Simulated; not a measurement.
Here is a crystal structure:

```cif
data_structure
_symmetry_space_group_name_H-M 'P 1'
_symmetry_Int_Tables_number 1
_cell_length_a 3.1886
_cell_length_b 3.1886
_cell_length_c 11.1094
_cell_angle_alpha 90.000
_cell_angle_beta 90.000
_cell_angle_gamma 120.000
_cell_volume 97.82
loop_
_atom_site_label
_atom_site_type_symbol
_atom_site_fract_x
_atom_site_fract_y
_atom_site_fract_z
_atom_site_occupancy
Sn1 Sn 0.00000 0.00000 0.50000 1
Sn2 Sn 0.00000 0.00000 0.00000 1
O1 O 0.66667 0.33333 0.41077 1
O2 O 0.66667 0.33333 0.08923 1
O3 O 0.33333 0.66667 0.58923 1
O4 O 0.33333 0.66667 0.91077 1
```

Q: Before looking at a picture, describe the arrangement of atoms.

A: The stoichiometry is SnO2. It is primitive hexagonal, space group P6_3/mmc (No. 194). There are 6 atoms in the cell: 2 Sn, 4 O. The polyhedra are SnO6 octahedra; they share edges. The Sn atoms are each bonded to six O in a distorted octahedral arrangement at 2.09 Å. The neighbours of O are three Sn in a trigonal pyramidal arrangement at 2.09 Å. The contacts within bonding distance build SnO2 layers parallel to (001).

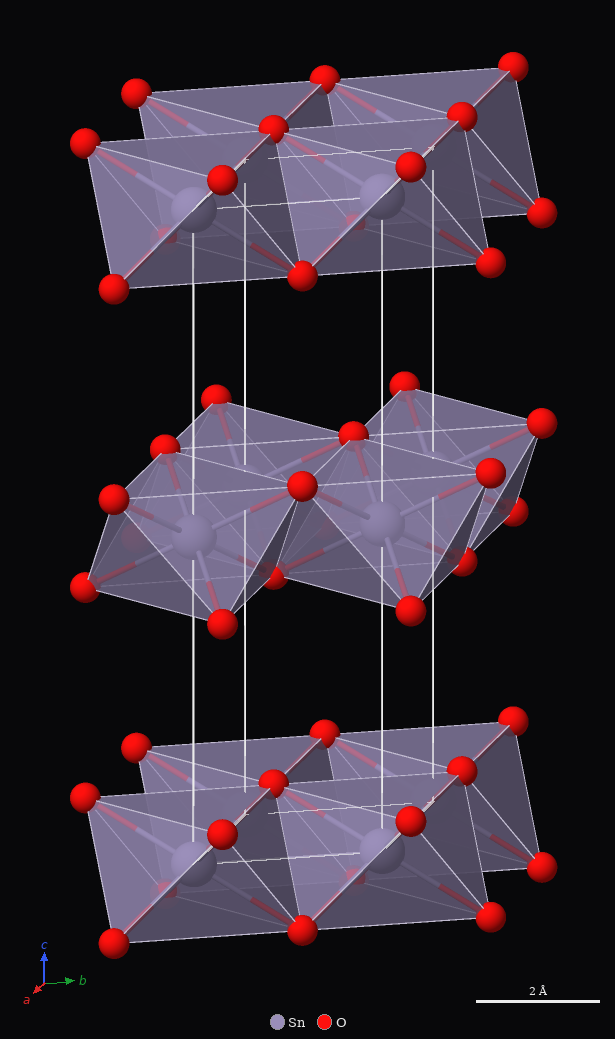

Polyhedral representation of a periodic structure, projected slightly off an axis. The parallelepiped is the conventional unit cell. Some neighbours outside the box are added.

Origin of the cell: a structure listed in the Materials Project. Earlier steps of the study, as a rule a relaxation of our own, may have changed the cell and positions, so they can lie some per cent off the listed ones. It went into a calculation with the program.

A run of the r2SCAN single point behind this (6 atoms in its input) needed 24 s of wall time on one thread of Arm Neoverse V1, with a peak memory of 0.61 GiB. The command was `dft run input.yaml --threads 1 --pin off --max-ram 2560MiB --backend cpu --events-out ev --progress --plain --runs-dir out`. The host was shared, and the program was a development build.
